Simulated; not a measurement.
## Energy of Fe along an even scaling of the cell

System: Fe (Im-3m, 1 atom in the cell).
Method: Kohn-Sham DFT of a periodic cell, r2SCAN with D4, built-in PAW, spin-polarised.

The 7 runs differ only in the geometry, by an even scaling of the cell at fixed fractional positions. The structure derives from an entry of the Crystallography Open Database.

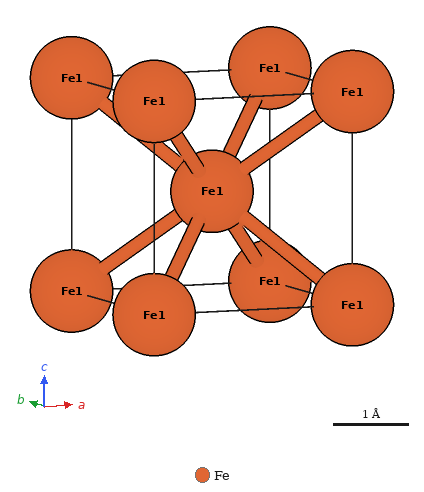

Figure 1. The structure of run 4 (ball-and-stick view of the cell 2 times as large as that of the calculation, set on its symmetry axes, seen slightly off an axis; atoms are numbered from 1 in the order of the input).

## Input of run 4
```yaml
crystal:
  lattice:
    - [-1.443, 1.443, 1.443]
    - [1.443, -1.443, 1.443]
    - [1.443, 1.443, -1.443]
  atoms:
    - { symbol: Fe, position: [0.0, 0.0, 0.0], spin: 3.0 }
hamiltonian:
  xc: r2scan
  pseudopotentials: { kind: paw }
  dispersion: d4
magnetization:
  spin_polarized: true
kpoints:
  mp_grid: { grid: [13, 13, 13] }
scf:
  occupations: { method: fermi_dirac, width: 0.05 }
output:
  forces: true
  stress: true
  eigenvalues: true
```

Command:
```bash
dft run input.yaml --threads 2 --pin off --max-ram 5120MiB --backend cpu --events-out ev --progress --plain --runs-dir out
```

Run 2 differs from it as follows:
```diff
-    - [-1.443, 1.443, 1.443]
-    - [1.443, -1.443, 1.443]
-    - [1.443, 1.443, -1.443]
+    - [-1.4234976093, 1.4234976093, 1.4234976093]
+    - [1.4234976093, -1.4234976093, 1.4234976093]
+    - [1.4234976093, 1.4234976093, -1.4234976093]
```

## Results, with one run withheld

```csv
run,volume per atom (Å³),"free energy per atom, from the lowest run given (meV)",pressure (GPa)
1,11.298,8.79,7.60
2,11.538,?,?
3,11.778,0.00,−1.52
4,12.019,5.23,−5.36
5,12.259,15.79,−8.63
6,12.499,31.00,−11.60
7,12.740,50.45,−14.28
```

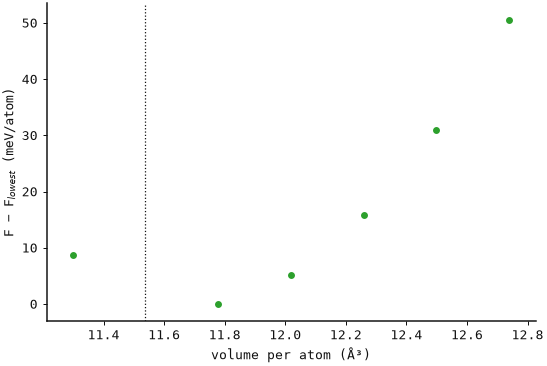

Figure 2. Free energy per atom of the runs given; the dotted line marks run 2.

What should run 2 give?

A cubic polynomial in V^(−2/3) (the Birch–Murnaghan form), fitted to the 6 runs given, misses them by at most 0.02 meV per atom. With x = V^(−2/3) − 0.18991 Å⁻², it reads F = 7.5489 − 3737.5 x + 4.3209e+05 x² + 1.6036e+06 x³ (meV per atom). At run 2 it gives 0.92 meV per atom, and the run itself gives 0.96. The slope of the fit gives a pressure −dF/dV of 2.83 GPa there, and the run prints 2.87 GPa. The fit has its minimum at 11.691 Å³ per atom, where V d²F/dV² gives 208 GPa: the bulk modulus at this level, since symmetry fixes the shape and the positions.

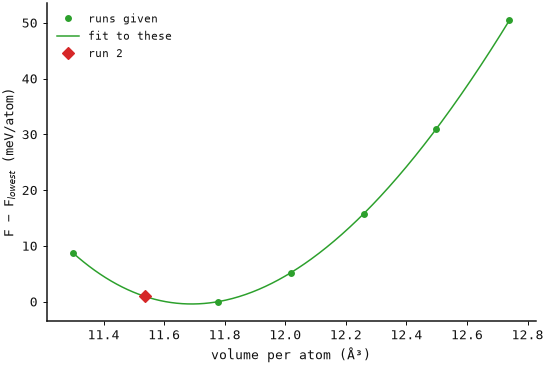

Figure 3. The fit and the withheld run.

## Output, shortened to warnings, some set-up lines, iterations and results (run 2)
```
Basis set: ecut = 500 eV, 321 PW (Γ), exchange–correlation on 72×72×72 points (64 copies of the dense FFT grid, shifted against one another)
Symmetry: 48 space group operations
k-points: 84 of 2197
Initial density: superposition of atomic densities (chi_scale 0.1, normalization cell)
[...]
SCF iter   1: F=—  HF=-4485.715231 eV  |F-HF|=—  |Δ(HF+E_count)|=         —  Δρ=8.47e-2 (↑3.70e-2 ↓8.47e-2)  dr2=1.09e0  dr2_τ=5.59e-3  dr2_m=8.75e-2  M=2.732 μB ∫|m|=2.823 …
SCF iter   2: F=—  HF=-4485.495680 eV  |F-HF|=—  |Δ(HF+E_count)|=   2.20e-1  Δρ=2.86e-2 (↑2.86e-2 ↓1.47e-2)  dr2=1.84e-2  dr2_τ=3.27e-3  dr2_m=4.13e-2  M=2.687 μB ∫|m|=2.924 …
SCF iter   3: F=—  HF=-4485.682875 eV  |F-HF|=—  |Δ(HF+E_count)|=         —  Δρ=9.96e-3 (↑9.96e-3 ↓6.43e-3)  dr2=6.52e-3  dr2_τ=2.78e-4  dr2_m=2.18e-3  M=2.673 μB ∫|m|=2.949 …
SCF iter   4: F=—  HF=-4485.819220 eV  |F-HF|=—  |Δ(HF+E_count)|=   1.36e-1  Δρ=5.82e-3 (↑5.82e-3 ↓5.26e-3)  dr2=4.62e-3  dr2_τ=1.91e-4  dr2_m=7.76e-5  M=2.665 μB ∫|m|=2.958 …
SCF iter   5: F=—  HF=-4485.935595 eV  |F-HF|=—  |Δ(HF+E_count)|=   1.16e-1  Δρ=4.12e-3 (↑3.53e-3 ↓4.12e-3)  dr2=2.90e-3  dr2_τ=9.48e-5  dr2_m=4.07e-5  M=2.656 μB ∫|m|=2.961 …
SCF iter   6: F=—  HF=-4486.015042 eV  |F-HF|=—  |Δ(HF+E_count)|=   7.94e-2  Δρ=1.80e-3 (↑1.80e-3 ↓1.35e-3)  dr2=7.83e-4  dr2_τ=9.62e-6  dr2_m=3.65e-5  M=2.646 μB ∫|m|=2.961 …
SCF iter   7: F=—  HF=-4486.015687 eV  |F-HF|=—  |Δ(HF+E_count)|=   6.45e-4  Δρ=1.05e-3 (↑1.05e-3 ↓6.94e-4)  dr2=1.76e-5  dr2_τ=1.25e-6  dr2_m=6.88e-5  M=2.645 μB ∫|m|=2.961 …
SCF iter   8: F=—  HF=-4486.015617 eV  |F-HF|=—  |Δ(HF+E_count)|=   6.90e-5  Δρ=1.53e-4 (↑1.32e-4 ↓1.53e-4)  dr2=2.15e-6  dr2_τ=7.36e-8  dr2_m=8.75e-7  M=2.646 μB ∫|m|=2.961 …
SCF iter   9: F=—  HF=-4486.015723 eV  |F-HF|=—  |Δ(HF+E_count)|=   1.05e-4  Δρ=4.46e-5 (↑4.46e-5 ↓4.05e-5)  dr2=3.12e-7  dr2_τ=8.26e-9  dr2_m=1.19e-8  M=2.646 μB ∫|m|=2.961 …
SCF iter  10: F=—  HF=-4486.015718 eV  |F-HF|=—  |Δ(HF+E_count)|=   4.37e-6  Δρ=2.90e-5 (↑2.90e-5 ↓2.41e-5)  dr2=6.40e-8  dr2_τ=3.73e-9  dr2_m=3.80e-9  M=2.646 μB ∫|m|=2.961 …
SCF iter  11: F=—  HF=-4486.015726 eV  |F-HF|=—  |Δ(HF+E_count)|=   7.23e-6  Δρ=7.29e-6 (↑7.29e-6 ↓7.29e-6)  dr2=2.86e-9  dr2_τ=1.35e-10  dr2_m=3.31e-9  M=2.646 μB ∫|m|=2.961 …
SCF iter  12: F=—  HF=-4486.015726 eV  |F-HF|=—  |Δ(HF+E_count)|=   5.28e-7  Δρ=5.72e-6 (↑5.72e-6 ↓3.29e-6)  dr2=5.42e-9  dr2_τ=2.29e-11  dr2_m=1.95e-10  M=2.646 μB …
SCF iter  13: F=-4486.015726 eV  HF=-4486.015726 eV  |F-HF|=1.23e-8  |Δ(HF+E_count)|=   4.03e-8  Δρ=8.76e-6 (↑8.76e-6 ↓7.68e-6)  dr2=2.09e-8  dr2_τ=3.37e-11  dr2_m=4.76e-11  …
SCF 1 converged in 13 iterations: F = -4486.015726 eV  dr2 = 2.09e-8
this state was not tested for a lower state beside it, because the mixer in use, unlike msr1, does not test its closes by its own steps (another_mixer; see scf.mixing.algorithm and scf.lower_state_search)
SCF converged after 13 iterations
Magnetization: 2.6455 μB (9.3228 up, 6.6772 down)
Absolute magnetization: 2.9616 μB (∫|ρ↑−ρ↓|, with the PAW one-centre terms)
Spin contamination: 0.1193 ħ² per cell (⟨S²⟩ above its minimum at these occupations)
Per-site moments (μB) at R_I (Å): [(2.794848009025906, 1.0170477008011778)]
Free energy (F): -4486.015726 eV
Harris-Foulkes:  -4486.015726 eV  (|F-HF|=1.23e-8)
Internal energy: -4486.010811 eV  (E = F + TS)
E sigma→0 (E₀):  -4486.013269 eV
Entropy (-TS):   -0.004915 eV (-4.915 meV/atom)
Fermi energy:    18.126973 eV
--- Per-component energies (eV) ---
  E_band       = -238.323205
  E_kinetic    = 349.199904
  E_local      = -2086.156817  (includes V_loc(G=0)·N_el)
  E_nonlocal   = 223.181092
  E_hartree    = 876.619433
  E_xc         = -113.091722
  E_vxc        = -167.876022  (∫ρ·V_xc dr)
  E_paw        = -1379.302892  (= ΣΔE_a)
  E_vpaw       = -321.977918  (= ΣTr[D̂ρ^β])
  E_aug_tail   = 0.000256  (compensation charges beyond the density's cutoff)
  E_vtau       = 12.076144  (kinetic-family band-sum trace: ∫τ·v_τ [+ j·A + Jᵃ·Aᵃ] dr)
  E_ewald      = -2356.052411
  E_disp       = -0.118180  (pairwise vdW)
  E_core_change = -0.289475  (= ΣΔE_core)
  E_smearing   = -0.004915  (= −TS)
  E_closure    = -0.000000  (closes the sum)
  Σ components = -4486.015726   (vs F -4486.015726, Δ=0.00e0)
--- Forces (eV/Å), atoms counted from 1 ---
  atom   1  Fe    -0.00000000    -0.00000000     0.00000000
  max |Σ_I F_I| component: 1.25e-31 eV/Å
--- Stress (GPa, compression-positive) ---
        2.871793       0.000000      -0.000000
       -0.000000       2.871793      -0.000000
       -0.000000       0.000000       2.871793
  P = ⅓ Tr σ = 2.8718 GPa (28.718 kbar)
```

Warnings of the run: no lower state was ruled out. Points of doubt noted for this run: state may lie high.

Run times: 7 timed runs behind this (r2SCAN+D4 single point) took 4 to 4.2 s of wall time each (median 4.1 s), on 2 threads of Arm Neoverse V1. The hosts were shared, and the program was a development build.
